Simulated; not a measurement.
# Single-point calculation of HfO$_{2}$

- system: HfO$_{2}$ (P2₁2₁2, 6 atoms in the cell)
- method: DFT PBEsol, scalar-relativistic, plane waves, PAW, PAW set soft_1, no spin polarisation

The structure derives from a Materials Project entry. Figures and captions count atoms from 1; the log counts them from 0 in places.

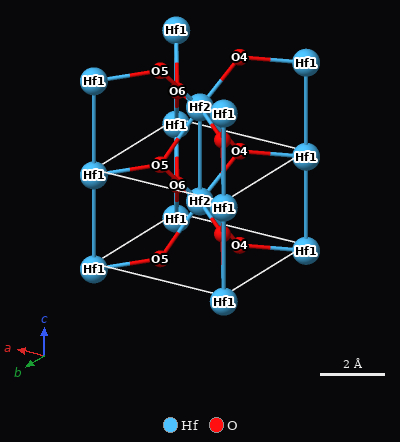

The input geometry (ball-and-stick view of the cell of the calculation, repeated 1 × 1 × 2, seen at an oblique angle; atoms are numbered from 1 in the order of the input). An atom can appear more than once, as a periodic image.

### Input
```yaml
crystal:
  lattice:
    - [4.8307835077, 0.0, 0.0]
    - [0.0, 4.8307835077, 0.0]
    - [0.0, 0.0, 3.2101828971]
  atoms:
    - { symbol: Hf, position: [0.0, 0.0, -0.0619902374] }
    - { symbol: Hf, position: [0.5, 0.5, 0.5619902374] }
    - { symbol: O, position: [0.1572912555, 0.7673255293, 0.4765930888] }
    - { symbol: O, position: [0.3427087445, 0.2673255293, 0.0234069112] }
    - { symbol: O, position: [0.6572912555, 0.7326744707, 0.0234069112] }
    - { symbol: O, position: [0.8427087445, 0.2326744707, 0.4765930888] }
basis:
  ecutwfc: 520.0
kpoints:
  mp_grid: { grid: [6, 6, 8] }
hamiltonian:
  xc: pbesol
  pseudopotentials: { kind: paw, paw: { folder: soft_1 } }
scf:
  occupations: { method: gaussian, width: 0.05 }
output:
  forces: true
  stress: true
  eigenvalues: true
  write_density: true
  write_potential: true
  elf: true
  volumetric_format: npy
```

Command:
```bash
dft run input.yaml --threads 2 --pin off --max-ram 4096MiB --backend cpu --events-out ev --progress --plain --runs-dir out
```

### What the program printed
```
Warning: [file] the record states the generating functional pbe (its physics header spells it `PBE`), which answers neither for hamiltonian.xc's functional nor for the pbesol family's — results may be inconsistent (PPs are generated against a specific XC)
Warning: [file] the record states the generating functional pbe (its physics header spells it `PBE`), which answers neither for hamiltonian.xc's functional nor for the pbesol family's — results may be inconsistent (PPs are generated against a specific XC)
Engine: dft, aarch64-unknown-linux-gnu
Pseudopotentials: kind: paw
Pseudopotential: Hf, paw, valence charge 26, recommended cutoff 420 eV (normal), [file]
Pseudopotential: O, paw, valence charge 6, recommended cutoff 420 eV (normal), [file]
Functional definition: PBEsol
  exchange = pbesol_x
  correlation = pbesol_c
Crystal: 6 atoms, lattice volume = 74.914 Å³
Basis set: ecut = 520 eV, 1955 PW (Γ), exchange–correlation on 72×72×48 points (8 copies of the dense FFT grid, shifted against one another)
Bands: 46, of which v1, the nominal top of the filled ones, is band 38 counted from 1 (37 counted from 0)
Symmetry: 4 space group operations
Space group: P21212 (ITA 18), of the structure as read, at distance tolerance 4.2e-5 Å
k-points: 80 of 288 (time reversal used)
Non-local potential: Hf, projectors of the file, l = 0: 3, l = 1: 2, l = 2: 2, l = 3: 3
Non-local potential: O, projectors of the file, l = 0: 2, l = 1: 2, l = 2: 1
PAW form: soft (Blöchl's): semilocal exchange-correlation on the pseudo side does not see the compensation charge
PAW frozen core: Hf, regenerated for the run's functional, and the local potential with it (the file was generated under x = pbe(κ = 0.804, μ = 0.2195149727645171), c = pbe(β = 0.06672455060314922))
PAW frozen core: O, regenerated for the run's functional, and the local potential with it (the file was generated under x = pbe(κ = 0.804, μ = 0.2195149727645171), c = pbe(β = 0.06672455060314922))
PAW one-centre angular grid: Hf, 590 points (default); XC on 64 Gauss nodes
PAW one-centre angular grid: O, 110 points (default); XC on 64 Gauss nodes
Initial density: superposition of atomic densities (chi_scale 0.1, normalization cell, long waves kept (reshape's long-wave potential 0.00 eV rms))
Initial wavefunctions: pseudopotential atomic-orbital guess
Functional: x = pbesol(κ = 0.804, μ = 0.12345679012345678), c = pbesol(β = 0.046)
SCF iter   1: F=—  HF=-33453.069021 eV  |F-HF|=—  |Δ(HF+E_count)|=         —  Δρ=9.23e-2  dr2=5.34e0  ethr=3.10e-3  ⟨swp⟩=5.8  Hψ=11848  notcnv=0  defer=4
preconditioner: auto → Resta (q_TF=auto, 2.735 Å⁻¹)  ε∞=4.7  [insulator: Δε(μ)=3.080 eV  Ē_g=18.897 eV  σ=0.050 eV  W_gap=1.00  n_scr=30 (ndim 8)  ℏωp=36.4 eV  f_vac=0.009  D(μ)=0.00/eV (n_scr^D=0)  ε∞_Penn≈4.7]
SCF iter   2: F=—  HF=-33451.823607 eV  |F-HF|=—  |Δ(HF+E_count)|=    1.25e0  Δρ=4.09e-2  dr2=1.18e0  ethr=3.10e-3  ⟨swp⟩=2.9  Hψ=8023  notcnv=0  defer=138
SCF iter   3: F=—  HF=-33451.483601 eV  |F-HF|=—  |Δ(HF+E_count)|=   3.40e-1  Δρ=2.22e-2  dr2=3.60e-1  ethr=1.55e-3  ⟨swp⟩=2.0  Hψ=6192  notcnv=0  defer=138
SCF iter   4: F=—  HF=-33451.404476 eV  |F-HF|=—  |Δ(HF+E_count)|=   7.91e-2  Δρ=8.17e-3  dr2=2.89e-2  ethr=4.73e-4  ⟨swp⟩=2.7  Hψ=7323  notcnv=0  defer=138
SCF iter   5: F=—  HF=-33451.420035 eV  |F-HF|=—  |Δ(HF+E_count)|=   1.56e-2  Δρ=3.37e-3  dr2=9.92e-3  ethr=3.81e-5  ⟨swp⟩=2.0  Hψ=6480  notcnv=0  defer=138
SCF iter   6: F=—  HF=-33451.414802 eV  |F-HF|=—  |Δ(HF+E_count)|=   5.23e-3  Δρ=8.44e-4  dr2=4.62e-4  ethr=1.31e-5  ⟨swp⟩=2.0  Hψ=6591  notcnv=0  defer=138
SCF iter   7: F=—  HF=-33451.415439 eV  |F-HF|=—  |Δ(HF+E_count)|=   6.37e-4  Δρ=4.62e-4  dr2=1.32e-4  ethr=6.08e-7  ⟨swp⟩=2.0  Hψ=6610  notcnv=0  defer=138
SCF iter   8: F=—  HF=-33451.415474 eV  |F-HF|=—  |Δ(HF+E_count)|=   3.46e-5  Δρ=6.09e-5  dr2=3.24e-6  ethr=1.74e-7  ⟨swp⟩=2.0  Hψ=6559  notcnv=0  defer=138
SCF iter   9: F=—  HF=-33451.415562 eV  |F-HF|=—  |Δ(HF+E_count)|=   8.80e-5  Δρ=1.39e-5  dr2=1.55e-7  ethr=4.26e-9  ⟨swp⟩=2.0  Hψ=6616  notcnv=0  defer=138
SCF iter  10: F=-33451.415562 eV  HF=-33451.415562 eV  |F-HF|=3.45e-9  |Δ(HF+E_count)|=   1.44e-7  Δρ=2.87e-6  dr2=5.06e-9  ethr=1.32e-10  ⟨swp⟩=14.6  Hψ=28167  notcnv=0
SCF 1 converged in 10 iterations: F = -33451.415562 eV  dr2 = 5.06e-9
  greatest PAW one-centre occupation: 0.999 electrons in one spin orbital (limit 2), on the Hf atom at site 1 (counted from 0), in its partial waves of l = 0
```

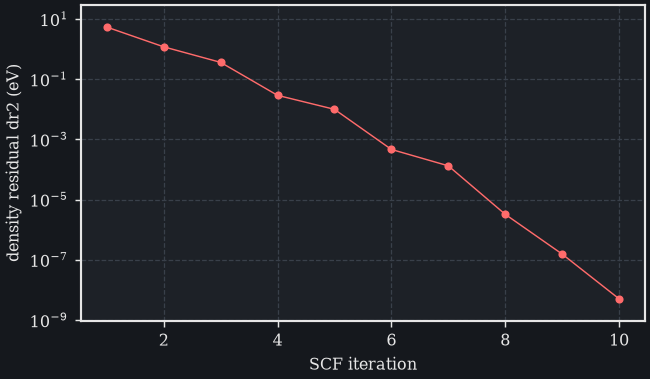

Convergence of the self-consistent field: density residual dr2 against the SCF iteration. The residual falls at every step.

```
SCF converged after 10 iterations
Free energy (F): -33451.415562 eV
Harris-Foulkes:  -33451.415562 eV  (|F-HF|=3.45e-9)
Internal energy: -33451.415562 eV  (E = F + TS)
E sigma→0 (E₀):  -33451.415562 eV
Fermi energy:    13.184459 eV
--- Per-component energies (eV) ---
  E_band       = -206.760541
  E_kinetic    = 1479.596117
  E_local      = -15402.991099  (includes V_loc(G=0)·N_el)
  E_nonlocal   = 353.920179
  E_hartree    = 7270.142915
  E_xc         = -809.550223
  E_vxc        = -868.975589  (∫ρ·V_xc dr)
  E_paw        = -15787.147734  (= ΣΔE_a)
  E_vpaw       = -308.598090  (= ΣTr[D̂ρ^β])
  E_aug_tail   = 0.001006  (compensation charges beyond the density's cutoff)
  E_ewald      = -10558.029986
  E_core_change = 2.643264  (= ΣΔE_core)
  E_smearing   = -0.000000  (= −TS)
  E_closure    = 0.000000  (closes the sum)
  Σ components = -33451.415562   (vs F -33451.415562, Δ=0.00e0)
--- Forces (eV/Å), atoms counted from 1 ---
  atom   1  Hf     0.00000000     0.00000000     1.13907149
  atom   2  Hf     0.00000000     0.00000000    -1.13907149
  atom   3  O      0.38726755     0.11880642     0.13700762
  atom   4  O     -0.38726755     0.11880642    -0.13700762
  atom   5  O      0.38726755    -0.11880642    -0.13700762
  atom   6  O     -0.38726755    -0.11880642     0.13700762
  max |Σ_I F_I| component: 0.00e0 eV/Å
--- Stress (GPa, compression-positive) ---
       -3.320819       0.000000       0.000000
        0.000000      -4.459460       0.000000
        0.000000       0.000000      -1.816121
  P = ⅓ Tr σ = -3.1988 GPa (-31.988 kbar)
--- Band table (eV; the first three rows and the last of 80) ---
  k-point 0: bands = ["-49.0690", "-49.0582", "-18.0257", "-18.0154", "-17.7239", "-17.7153", "-17.6233", "-17.5879", "-6.2069", "-5.3158", "-4.3696", "-4.2974", "1.0505", "1.0620", "1.0638", "1.0877", "1.0879", "1.0960", "1.0960", "1.0975", "1.1137", "1.1190", "1.1400", "1.1451", "1.2083", "1.2320", "5.8853", "6.5356", "6.9193", "7.8606", "8.1071", "9.0743", "9.7614", "9.9819", "10.6156", "10.8776", "10.8854", "11.0917", "15.2782", "15.6072", "16.4861", "16.5707", "17.0515", "17.3348", "18.3240", "19.6470"]
  k-point 1: bands = ["-49.0657", "-49.0555", "-18.0000", "-17.9935", "-17.7218", "-17.7166", "-17.7103", "-17.6817", "-6.0286", "-5.1972", "-4.4709", "-4.3952", "1.0546", "1.0663", "1.0682", "1.0897", "1.0914", "1.0953", "1.0960", "1.0983", "1.1093", "1.1170", "1.1323", "1.1440", "1.1979", "1.2188", "6.1454", "6.7256", "7.0796", "7.7447", "8.1047", "9.3129", "9.3292", "10.0693", "10.1197", "10.6674", "10.7499", "11.0014", "15.5704", "16.0371", "16.4849", "16.5514", "17.0201", "17.6569", "18.3451", "19.7374"]
  k-point 2: bands = ["-49.0577", "-49.0489", "-17.9383", "-17.9357", "-17.9348", "-17.8981", "-17.7187", "-17.7001", "-5.5864", "-4.9331", "-4.7121", "-4.6272", "1.0652", "1.0777", "1.0812", "1.0885", "1.0933", "1.0959", "1.0969", "1.0992", "1.1029", "1.1115", "1.1201", "1.1519", "1.1735", "1.1887", "6.8072", "7.1461", "7.5454", "7.6666", "8.1571", "8.4853", "9.0651", "9.6249", "10.1528", "10.2392", "10.5723", "10.6670", "16.1519", "16.2944", "16.6420", "16.9473", "17.1082", "18.1011", "18.6263", "20.1841"]
  k-point 79: bands = ["-49.0429", "-49.0429", "-18.2054", "-18.2054", "-17.8528", "-17.8528", "-17.7051", "-17.7051", "-5.1092", "-5.1092", "-4.6280", "-4.6280", "1.0765", "1.0765", "1.0880", "1.0880", "1.0967", "1.0967", "1.1048", "1.1048", "1.1156", "1.1156", "1.1377", "1.1377", "1.1567", "1.1567", "7.1854", "7.1854", "7.3655", "7.3655", "8.5058", "8.5058", "9.1258", "9.1258", "10.3930", "10.3930", "10.7650", "10.7650", "16.2363", "16.2363", "17.0257", "17.0257", "17.9057", "17.9057", "20.7121", "20.7121"]
```

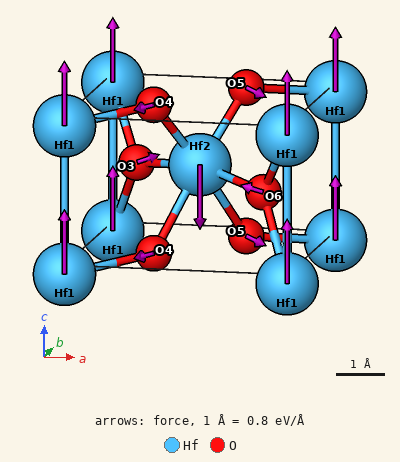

Forces on the atoms as pink arrows (ball-and-stick view of the cell of the calculation, seen slightly off an axis; atoms are numbered from 1 in the order of the input). The largest act on Hf1, Hf2 (1.14 eV/Å); all 4 O atoms (0.43 eV/Å). The geometry is not a stationary point of this energy.

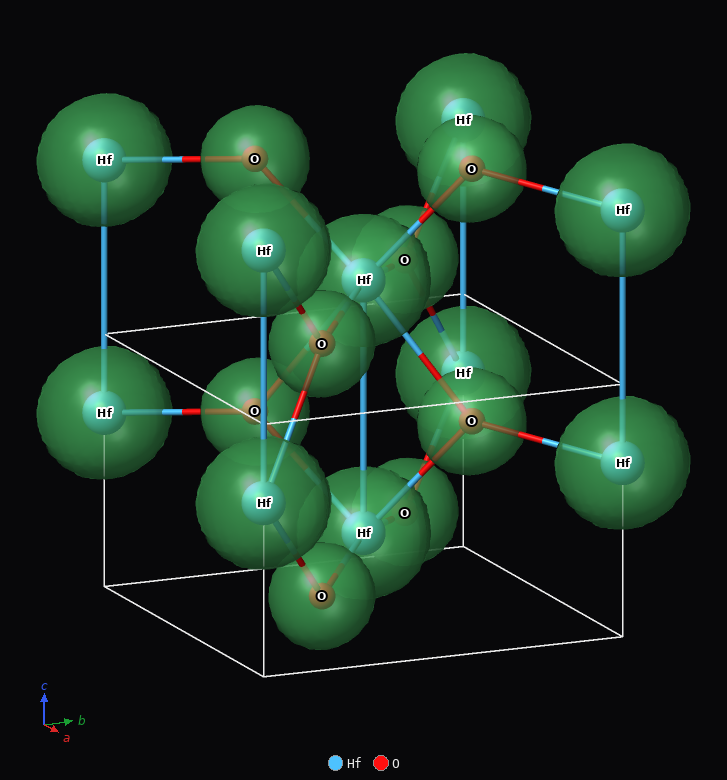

Isosurface of the valence electron density at 1.5 e/Å³ (green), seen slightly off an axis. Sticks mark near contacts. The outline is the cell set on symmetry axes. At this value the density breaks into separate islands; it holds about 75 % of the electrons treated as valence (semicore included). It is pinched off along the Hf–O (2.01 Å), Hf–Hf (3.21 Å), Hf–O (2.12 Å) and Hf–O (2.20 Å) contacts. On the grid the lowest density along these lines, outside the cores, is 0.83 e/Å³ (Hf–O, 2.01 Å), 0.2 e/Å³ (Hf–Hf, 3.21 Å), 0.63 e/Å³ (Hf–O, 2.12 Å) and 0.53 e/Å³ (Hf–O, 2.20 Å). The plotted fields are those of the smooth pseudo-waves, so they aren't physical inside the PAW spheres.

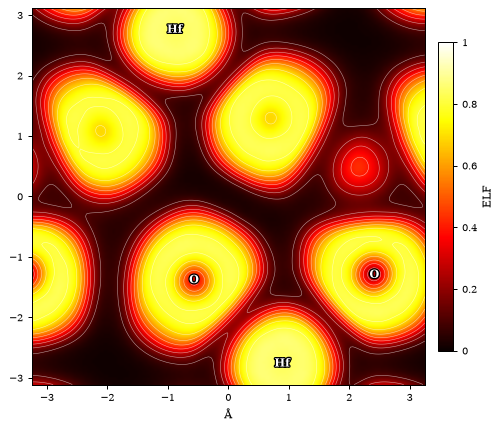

Electron localisation function on the (111) plane of the conventional cell. The section cuts through Hf and O sites. Hf–O (2.01 Å): the ELF peaks at about 0.80 in the valence shell of O, 0.6 Å from its nucleus, and drops to about 0.20 between the two atoms. Hf–O (2.12 Å): the ELF peaks at about 0.80 in the valence shell of O, 0.6 Å from its nucleus, and drops to about 0.20 between the two atoms. The strong features right at Hf lie inside the PAW spheres (semicore, d or f shells) and say nothing about bonding.

### Summary

- outcome: converged
- space group (tolerance 0.01 Å): P2₁2₁2 (18)
- electrons treated: 76
- free energy: −33451.4156 eV
- Fermi energy: 13.184 eV
- gap on the k-point mesh: 4.16 eV
- pressure: −3.20 GPa
- largest force (length of the vector): 1.139 eV/Å
- hardware: 2 threads of Arm Neoverse N1, 98 GiB of memory available, shared host
- wall time: 49 s (CPU time 97 s)
- peak memory: 0.52 GiB

### Remarks

Warnings of the run: the PAW datasets were made with another functional. Spin–orbit coupling is left out, which matters for Hf.
